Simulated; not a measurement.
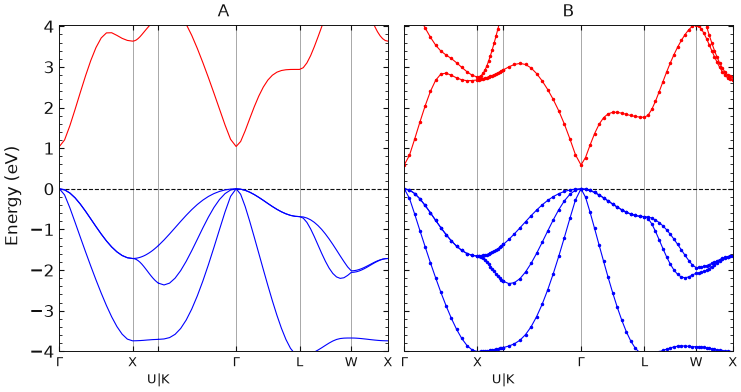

Band structures of two compounds with space group F-43m and 2 atoms in the cell that differ in one element, each in its own cell. Zero is the valence-band top, or the Fermi level for a metal. Method: DFT PBE, scalar-relativistic, plane waves, PAW, no spin polarisation.

**Which panel is which compound? They are CdS and CdTe.**

A is CdS; B is CdTe. Gaps along the path: CdS 1.04 eV (direct), at 26.0 Å³ per atom; CdTe 0.59 eV (direct), at 36.2 Å³ per atom. Going from S to the heavier Te narrows the gap by 0.45 eV.

Spin-orbit coupling is left out, which matters for Te.

Time and hardware: of two timed runs behind this (PBE single point), the shorter needed 6.9 s of wall time and the longer 25 s, on 2 threads of AMD EPYC 9R45 (Zen 5) or Arm Neoverse V2. Shared hosts; development build.
